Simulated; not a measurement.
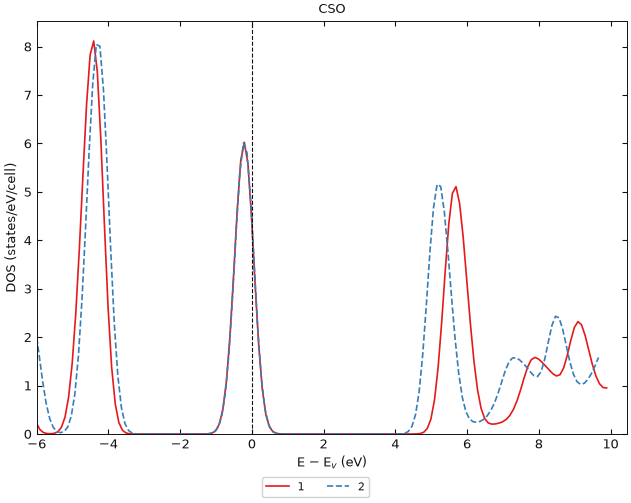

Total densities of states of CSO, space group Cm (No. 8), 3 atoms in the primitive cell (a = 4.46 Å, b = 4.46 Å, c = 4.24 Å, α = 97.34°, β = 97.34°, γ = 108.73°), by two methods on the same cell. The DOS curves are built from the levels of the k mesh with Gaussians 0.55 eV wide, which also blur the band edges; ripples of that width can come from the mesh. Each is counted from its own valence-band top.

Question: Which curve is which? The methods: r2SCAN, PBEsol.

Answer: 1 is r2SCAN; 2 is PBEsol. r2SCAN gives a gap of 5.35 eV and PBEsol gives a gap of 4.88 eV.

Settings. r2SCAN: built-in PAW, no spin polarisation, no spin-orbit coupling, 7×7×7 k mesh, 500 eV cutoff, Fermi-Dirac smearing of 0.05 eV. PBEsol: built-in PAW, no spin polarisation, no spin-orbit coupling, 7×7×7 k mesh, 420 eV cutoff, Fermi-Dirac smearing of 0.05 eV.

Gaps are the smallest over all k points computed. The PAW data sets were made with another functional. LDA, GGA and most meta-GGA functionals understate gaps. The cell comes from a database of computed structures, and whether it is the stable form of this composition wasn't checked.

Wall-clock times with 3 atoms in the input: PBEsol band structure, 12 s on 2 threads of Arm Neoverse V2; r2SCAN band structure, 29 s on 2 threads of Arm Neoverse V1. This isn't a like-for-like benchmark. The hosts were shared, and the program was a development build.
